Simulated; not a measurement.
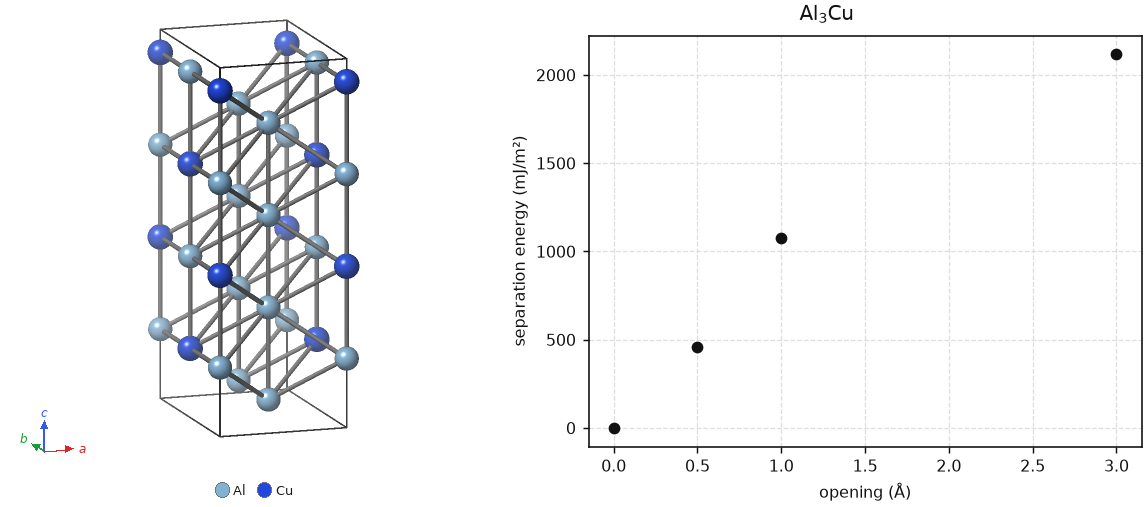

The picture above shows the separation energy against opening for Al₃Cu, space group Pm-3m (No. 221). The cell is drawn beside the plot.

The given structure:
```yaml
crystal:
  lattice:
    - [0.00000, 0.00000, -3.88912]
    - [-3.88912, 3.88912, 0.00000]
    - [7.77824, 7.77824, 0.00000]
  atoms:
    - { symbol: Al, position: [0.50000, 0.75000, 0.31250] }
    - { symbol: Al, position: [0.50000, 0.25000, 0.56250] }
    - { symbol: Al, position: [0.50000, 0.75000, 0.81250] }
    - { symbol: Al, position: [0.50000, 0.25000, 0.06250] }
    - { symbol: Al, position: [0.50000, 0.75000, 0.06250] }
    - { symbol: Al, position: [0.50000, 0.25000, 0.31250] }
    - { symbol: Al, position: [0.50000, 0.75000, 0.56250] }
    - { symbol: Al, position: [0.50000, 0.25000, 0.81250] }
    - { symbol: Al, position: [0.00000, 0.00000, 0.18750] }
    - { symbol: Al, position: [0.00000, 0.50000, 0.43750] }
    - { symbol: Al, position: [0.00000, 0.00000, 0.68750] }
    - { symbol: Al, position: [0.00000, 0.50000, 0.93750] }
    - { symbol: Cu, position: [0.00000, 0.50000, 0.18750] }
    - { symbol: Cu, position: [0.00000, 0.00000, 0.43750] }
    - { symbol: Cu, position: [0.00000, 0.50000, 0.68750] }
    - { symbol: Cu, position: [0.00000, 0.00000, 0.93750] }
```

Calculation: rigid opening of a crystal across a plane by lengthening cell vector c along the normal, one cut a cell, unrelaxed, by plane-wave density functional theory with PAW datasets, free energies less that of the undisturbed cell; scalar-relativistic. Level: r2SCAN, no spin polarisation.

- wave cutoff: 500 eV
- k mesh: 12×9×5
- occupations: Gaussian
- smearing width: 0.15 eV
- k shift: (0, 0, 0) (mesh steps)
- start: relaxed
- height of the cut: 0 (fraction of cell vector c)

From this curve and the settings, what does the calculation give for the traction at the same points?

The traction goes from 0.22 GPa at opening 0.0 Å to 1.66 GPa at 3.0 Å, not monotonically, with a high of 13.12 GPa at 0.5 Å.

```csv
opening (Å),traction (GPa)
0.0,0.22
0.5,13.12
1.0,10.73
3.0,1.66
```

Timing: 4 of the runs behind this (r2SCAN single point; inputs of 16 atoms) took 2.7 to 4.8 min of wall time each, on 2 threads of Arm Neoverse V1. Launch command: `dft run input.yaml --threads 2 --pin off --max-ram 5120MiB --backend cpu --events-out ev --progress --plain --runs-dir out`. The hosts were shared, and the program was a development build.
